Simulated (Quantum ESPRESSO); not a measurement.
System: SiO₂, space group R32 (No. 155).

Starting cell:
```xyz
9
Lattice="3.9756 2.2953 2.6165 -3.9756 2.2953 2.6165 0.0000 -4.5906 2.6165" Properties=species:S:1:pos:R:3 pbc="T T T"
Si   -0.8574   -1.4851    3.9248
Si   -0.8574    1.4851    3.9248
Si    1.7148    0.0000    3.9248
O    -1.3237    2.2953    2.6165
O     2.6496   -0.0013    2.6165
O    -1.3259   -2.2940    2.6165
O     0.7574    1.3118    3.9248
O     0.7574   -1.3118    3.9248
O    -1.5148    0.0000    3.9248
```

Computed with Quantum ESPRESSO 7.5: plane-wave DFT, no spin polarisation; energies at scaled volumes of the given cell, shape and fractions fixed, counted from the fit's minimum, third-order Birch-Murnaghan fit. Level: PBE.

k mesh 5×5×5; occupations Fermi–Dirac; smearing width 0.05 eV; potentials SSSP 1.3 efficiency PBE; wave cutoff 748.3 eV; density cutoff 5987 eV.

What does the calculation give for the energy and pressure against volume? The volume takes the values 14.96, 15.28, 15.60, 15.92, 16.24, 16.55, 16.87 Å³/atom.

A third-order Birch–Murnaghan fit gives V0 = 16.40 Å³/atom, B0 = 143 GPa and B′ = 4.1. The energy is 66.23 meV/atom at volume 14.96 Å³/atom and 5.73 meV/atom at 16.87 Å³/atom; the lowest computed point is at volume 16.55 Å³/atom (0.61 meV/atom), and no other minimum shows. The pressure falls from 15.76 GPa at volume 14.96 Å³/atom to −3.97 GPa at 16.87 Å³/atom, and changes sign near 16.39 Å³/atom.

```
volume (Å³/atom)  energy (meV/atom)  pressure (GPa)
           14.96              66.23           15.76
           15.28              38.78           11.59
           15.60              19.21            7.83
           15.92               6.78            4.43
           16.24               0.78            1.35
           16.55               0.61           -1.44
           16.87               5.73           -3.97
```

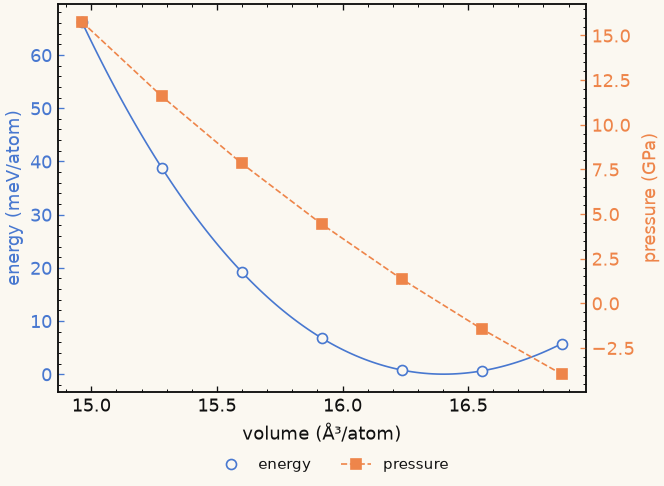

Limits of the calculation: shape and atomic fractions are frozen while scaling, which makes layered, chain and framework solids too stiff.

Run time: the PBE equation of state behind this (9 atoms in its input) needed 11 min on one thread of Arm Neoverse V2. The command was `OMP_NUM_THREADS=1 pw.x -in pw.in > pw.out`. The host was shared with other jobs.
